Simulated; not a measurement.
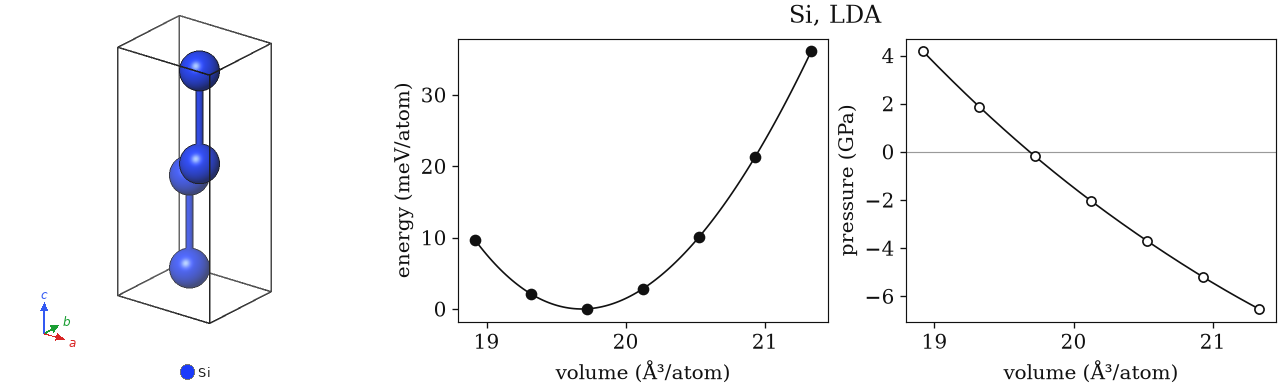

The picture above shows the energy and pressure against volume for Si, space group P6_3/mmc (No. 194). The conventional cell is drawn beside the plot.

Cell as given: a = 3.831 Å, b = 3.831 Å, c = 6.333 Å, α = 90.00°, β = 90.00°, γ = 120.00°; 4 atoms.

How it was computed, with an electronic-structure code: plane-wave DFT, no spin polarisation; energies at scaled volumes of the given cell, shape and fractions fixed, counted from the fit's minimum, third-order Birch-Murnaghan fit. Level: LDA.

```csv
setting,value
k mesh,8×8×4
occupations,Fermi–Dirac
smearing width,0.05 eV
potentials,built-in PAW
wave cutoff,420 eV
density cutoff,1680 eV
```

Question: Give the fitted equation-of-state parameters.

Answer: A third-order Birch–Murnaghan fit gives V0 = 19.68 Å³/atom, B0 = 96.5 GPa and B′ = 4.3.

Question: What does the pressure do across the range?

Answer: It falls from 4.17 GPa at volume 18.92 Å³/atom to −6.53 GPa at 21.33 Å³/atom, and changes sign near 19.69 Å³/atom.

Note: the atomic fractions, and in a volume scan the shape, are frozen while scaling, which makes layered, chain and framework solids too stiff.

The LDA equation of state behind this (4 atoms in its input) took 5.3 s (wall time) on 2 threads of AMD EPYC 7R43 (Zen 3). The host was shared with other jobs. The program was a development build.
